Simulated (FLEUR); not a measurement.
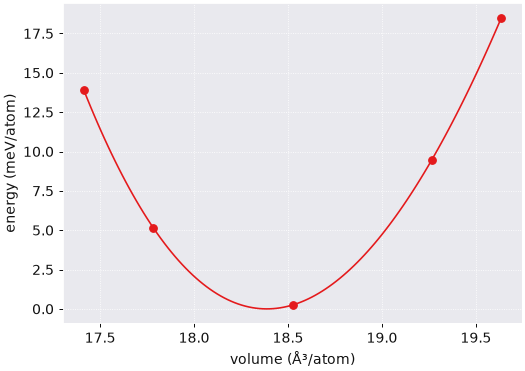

The plot gives the computed energy against volume for Ge, space group I4_1/amd (No. 141).

The given structure:
```
Ge
1.0
    -2.57449    2.57449    1.39741
     2.57449   -2.57449    1.39741
     2.57449    2.57449   -1.39741
Ge
2
Direct
  0.50000 0.50000 0.00000
  0.25000 0.75000 0.50000
```

Method: all-electron LAPW DFT, no spin polarisation; energies at scaled volumes of the given cell, shape and fractions fixed, counted from the fit's minimum, third-order Birch-Murnaghan fit (FLEUR MaX-R8.1 (later development tree)). Level: PBEsol.

k mesh 11×11×11; occupations Fermi–Dirac; smearing width 0.05 eV; potentials all electron; program settings basis FLAPW, kmax 4.34 1/bohr.

This calculation gives: equilibrium volume 18.39 Å³/atom and bulk modulus 78.5 GPa.

Now the level changes from PBEsol to PBE. Predict the effect.

The equilibrium volume rises from 18.39 to 19.34 Å³/atom (+5.2 %) and the bulk modulus falls from 78.5 to 68.6 GPa (−13 %).

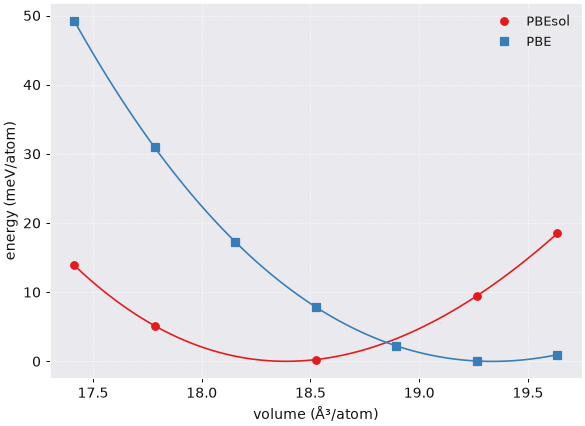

The two results together.

For both, limits of the calculation: the atomic fractions, and in a volume scan the shape, are frozen while scaling, which makes layered, chain and framework solids too stiff.

V0 and the bulk modulus come from third-order Birch–Murnaghan fits.
